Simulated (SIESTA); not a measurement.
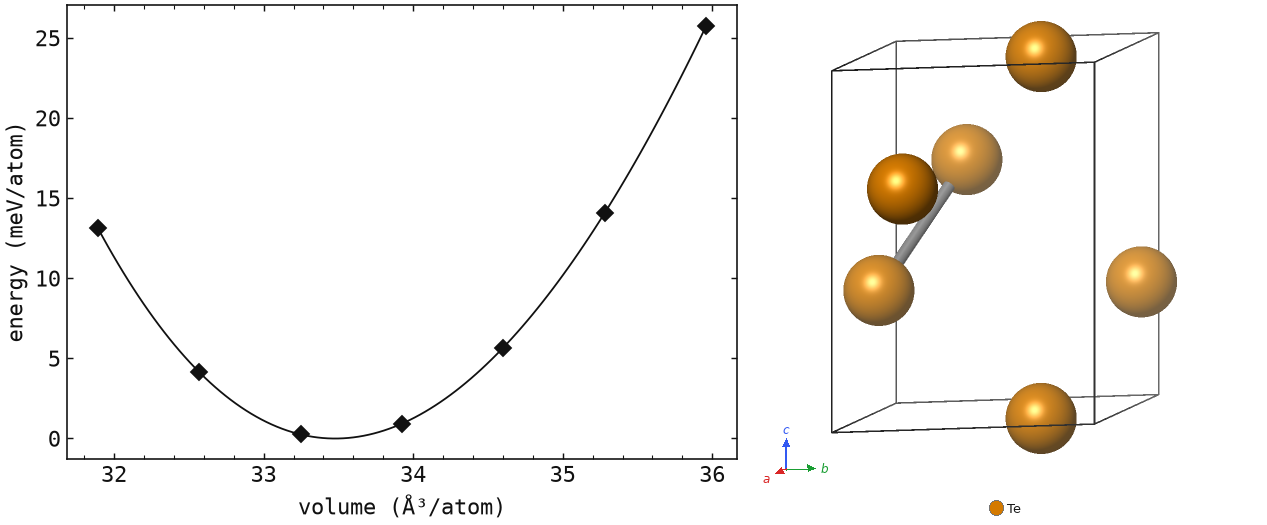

The picture above shows the energy against volume for Te, space group P3_121 (No. 152). The conventional cell is drawn beside the plot.

Cell as given: a = 4.454 Å, b = 4.454 Å, c = 5.924 Å, α = 90.00°, β = 90.00°, γ = 120.00°; 3 atoms.

How it was computed, with SIESTA 5.4.2: DFT in numerical atomic orbitals with pseudopotentials, no spin polarisation; energies at scaled volumes of the given cell, shape and fractions fixed, counted from the fit's minimum, third-order Birch-Murnaghan fit. Level: LDA.

```json
{"setting": "k mesh", "value": "7×7×5"}
{"setting": "occupations", "value": "Fermi–Dirac"}
{"setting": "smearing width", "value": "0.05 eV"}
{"setting": "potentials", "value": "PseudoDojo 0.4 standard, converted to PSML, two zetas on semicore shells"}
{"setting": "program settings", "value": "basis DZP, mesh cutoff 500 Ry"}
```

This calculation gives: equilibrium volume 33.48 Å³/atom and bulk modulus 51.2 GPa.

Now the level changes from LDA to PBEsol. Predict the effect.

The equilibrium volume rises from 33.48 to 34.15 Å³/atom (+2.0 %) and the bulk modulus falls from 51.2 to 48.3 GPa (−5.7 %).

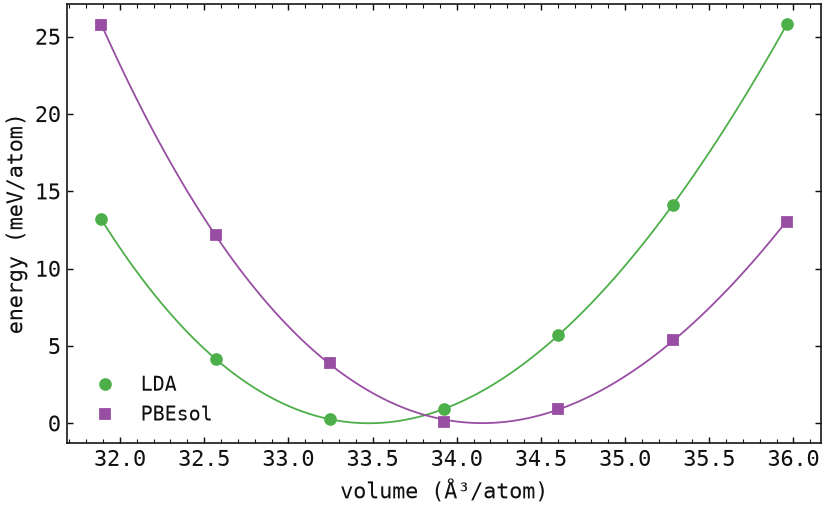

The two results together.

For both, limits of the calculation: mulliken charges mean little with such far-reaching orbitals; the atomic fractions, and in a volume scan the shape, are frozen while scaling, which makes layered, chain and framework solids too stiff.

V0 and the bulk modulus come from third-order Birch–Murnaghan fits.

Wall times with 3 atoms in the input: LDA single point (7 runs), 15 to 16 s each; PBEsol single point (7 runs), 27 to 37 s each; LDA equation of state, 1.8 min; PBEsol equation of state, 3.6 min. They ran on one thread of Intel Xeon 6975P-C (Granite Rapids) or Intel Xeon Platinum 8375C (Ice Lake). Each time covers all that its run computed. The hosts were shared with other jobs.
